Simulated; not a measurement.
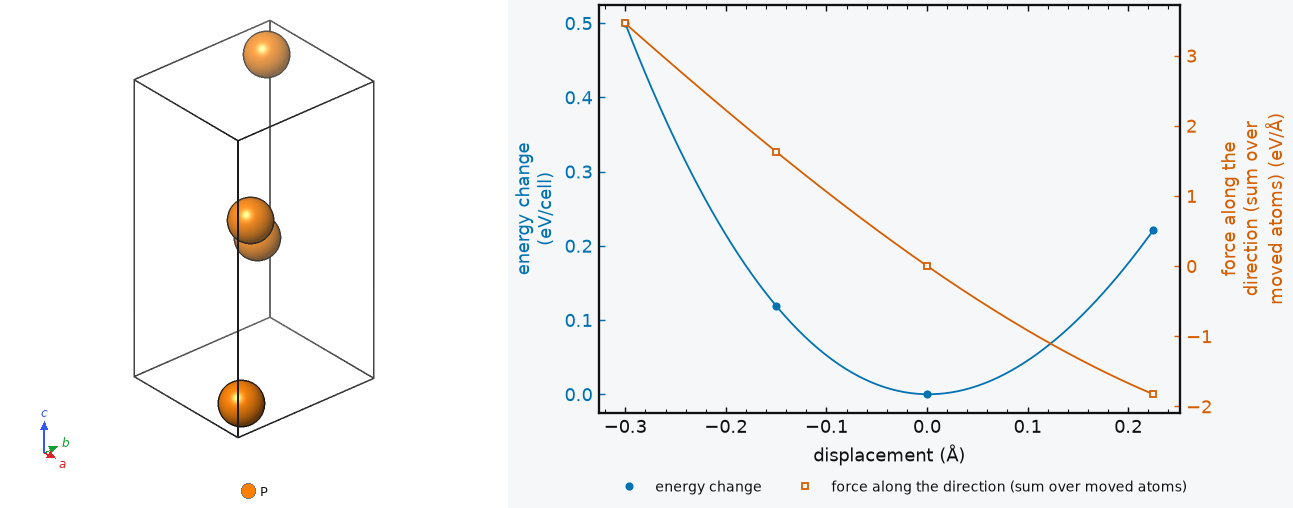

Calculation: one atom of a crystal moved along a line, all else fixed, by plane-wave density functional theory with PAW datasets, free energies less that of the undisturbed cell; scalar-relativistic. Level: PBE with D3(BJ), no spin polarisation.

wave cutoff 420 eV; k mesh 16×16×12; occupations Gaussian; smearing width 0.15 eV; k shift (0, 0, 0) (mesh steps); start relaxed; moved atom 1; direction (0.7071, −0.7071, 0) (Cartesian unit vector).

The given structure:
```yaml
crystal:
  lattice:
    - [1.66126, -5.09576, 0.00000]
    - [1.66126, 5.09576, 0.00000]
    - [0.00000, 0.00000, 4.16686]
  atoms:
    - { symbol: P, position: [0.10638, 0.89362, 0.92810] }
    - { symbol: P, position: [0.60638, 0.39362, 0.57190] }
    - { symbol: P, position: [0.89362, 0.10638, 0.07190] }
    - { symbol: P, position: [0.39362, 0.60638, 0.42810] }
```

**Figure.** Energy change and force along the direction (sum over moved atoms) against displacement for P, space group Cmce (No. 64). The cell is drawn beside the plot.

The energy rises on both sides of the starting structure, which is therefore the lowest of these points. The energy change is 0.4995 eV/cell at displacement −0.300 Å and 0.2211 eV/cell at 0.225 Å; the lowest computed point is at displacement 0.000 Å (0.0000 eV/cell), and no other minimum shows. The force along the direction (sum over moved atoms) falls from 3.46 eV/Å at displacement −0.300 Å to −1.83 eV/Å at 0.225 Å, and changes sign near 0.00 Å.

Run times: 4 of the runs behind this (PBE+D3(BJ) single point; inputs of 4 atoms) needed 18 s to 1.9 min of wall time each, on one thread of Intel Xeon 6975P-C (Granite Rapids). Launch command: `dft run input.yaml --threads 1 --pin off --max-ram 2560MiB --backend cpu --events-out ev --progress --plain --runs-dir out`. The hosts were shared, so the times are rough. The program was a development build.
